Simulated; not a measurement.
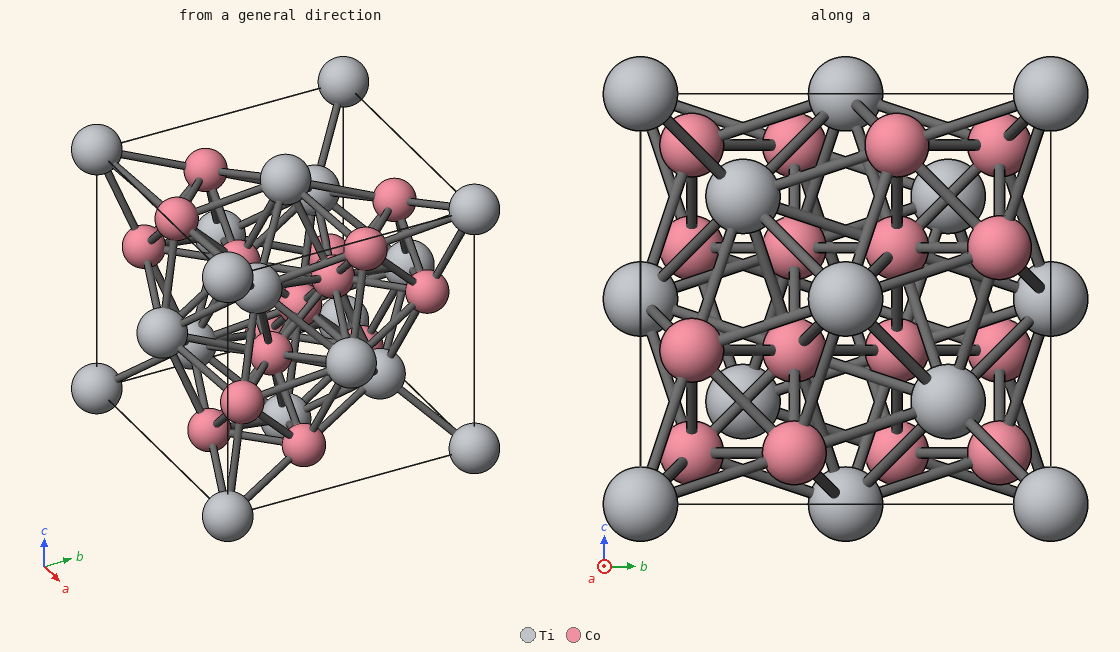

An orthographic ball-and-stick view of the structure, from a general direction and along the a axis. The frame is the conventional unit cell; atoms at its boundary are shown with their periodic copies.

Lattice: a = 6.89 Å, b = 6.89 Å, c = 6.89 Å, α = 90.00°, β = 90.00°, γ = 90.00°.

Q: What is the chemical formula?

A: TiCo2. The cell holds 8 Ti, 16 Co, counting shared atoms by their share.

Q: What are the crystal system and the lattice centring?

A: Face-centred cubic.

Q: Identify the space group.

A: Fd-3m (No. 227), with Ti on 8a and Co on 16d.

Q: Identify the structure type.

A: Cubic Laves phase (C15, MgCu₂ type).

Q: Which atoms are bonded to Co?

A: Each Co has six Ti and six Co (about 2.9 Å to Ti, 2.4 Å to Co).

Q: How far does the bonding extend?

A: The bonds build a three-dimensional framework.

Starting structure: a structure as deposited in the Crystallography Open Database. Later steps of the study changed the cell or its atoms. A calculation with the program used it as input.

At this level of theory the cell isn't at rest (stretched, at -13 GPa), so its distances can differ from those at equilibrium, the more so the softer the solid.

The r2SCAN single point behind this (6 atoms in its input) took 3 min (wall time) on one thread of Arm Neoverse V1, with a peak memory of 0.86 GiB. Command: `dft run input.yaml --threads 1 --pin off --max-ram 2560MiB --backend cpu --events-out ev --progress --plain --runs-dir out`. The host was shared, so the time is rough. The program was a development build.
